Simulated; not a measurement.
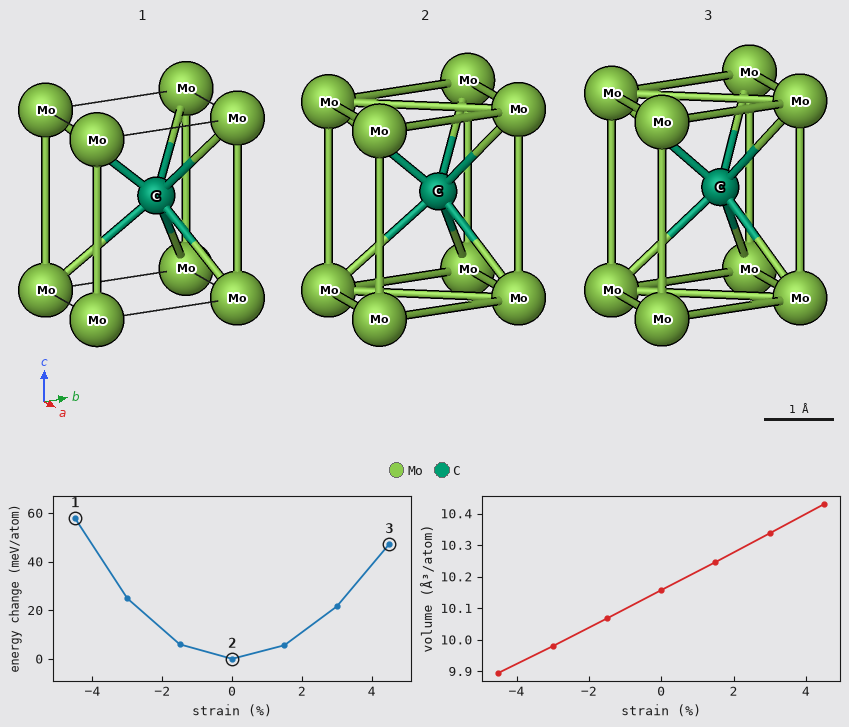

Members of a series of calculations on a crystal of MoC (set up in P-6m2), marked on the first curve. The picture is a ball-and-stick view of the cell of the calculation, seen slightly off an axis.

These are results of an electronic-structure code, DFT PBEsol, scalar-relativistic, plane waves, PAW, not measurements. (plane-wave cutoff 420 eV; k-point mesh 18 × 18 × 14; occupations gaussian; smearing width 0.1 eV; no spin polarisation)

**Describe the series.**

Uniaxial strain along c; a, b and atoms relaxed. 1 (strain −4.5 %): energy change 57.8 meV/atom, volume 9.89 Å³ per atom. 2 (strain 0.0 %): energy change 0.0 meV/atom, volume 10.16 Å³ per atom. 3 (strain 4.5 %): energy change 47.1 meV/atom, volume 10.43 Å³ per atom. The rest compares 1 with 3. Cell: a = b 2.921 → 2.867 Å (−1.9 %), c 2.679 → 2.931 Å (+9.4 %). Volume +5.4 %. Near-neighbour distances before and after: Mo–Mo 2.679 → 2.931 Å, C–Mo 2.153 → 2.211 Å, Mo–Mo 2.921 → 2.867 Å.

Wall time of the runs with 2 atoms in the input, where recorded: PBEsol single point, 6.6 s; PBEsol cell relaxation (6 runs), 1.7 to 1.8 min each. They ran on one thread (processor not recorded). This isn't a like-for-like benchmark. The program was a development build.
